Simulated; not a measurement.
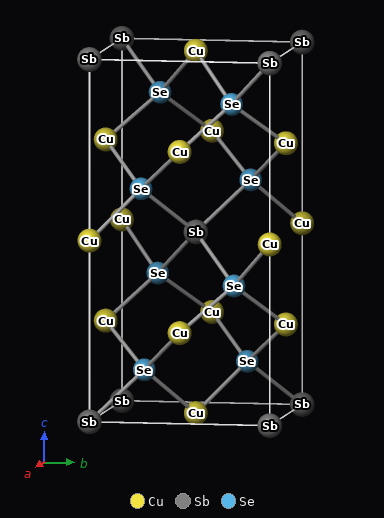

A ball-and-stick rendering, viewed slightly off an axis. Lines trace the edges of the conventional unit cell.

Cell dimensions are a = 5.661 Å, b = 5.661 Å, c = 11.280 Å, α = 90.00°, β = 90.00°, γ = 90.00°.

The bonds drawn are Cu–Se up to 3.04 Å, Sb–Se up to 3.20 Å (cut-off distances).

The composition is Cu₃SbSe₄.

### Give the crystal system and centring.

Body-centred tetragonal.

### What is the Hermann-Mauguin symbol of the space group?

I-42m (No. 121), with Cu on 2b, Sb on 2a, Se on 8i and Cu on 4d.

### What is Se bonded to?

Each Se has three Cu and one Sb in a tetrahedral arrangement (about 2.4 Å to Cu, 2.5 Å to Sb).

### What extended units do the bonds make?

The bonds build a three-dimensional framework.

The structure was taken from a structure as deposited in the Crystallography Open Database. Earlier steps of the study may have refined or changed the cell and positions. It was the input of a calculation with the program.

Run time: the run behind this (8 atoms in its input) took 20 s (wall time) on 2 threads (processor not recorded). The program was a development build.
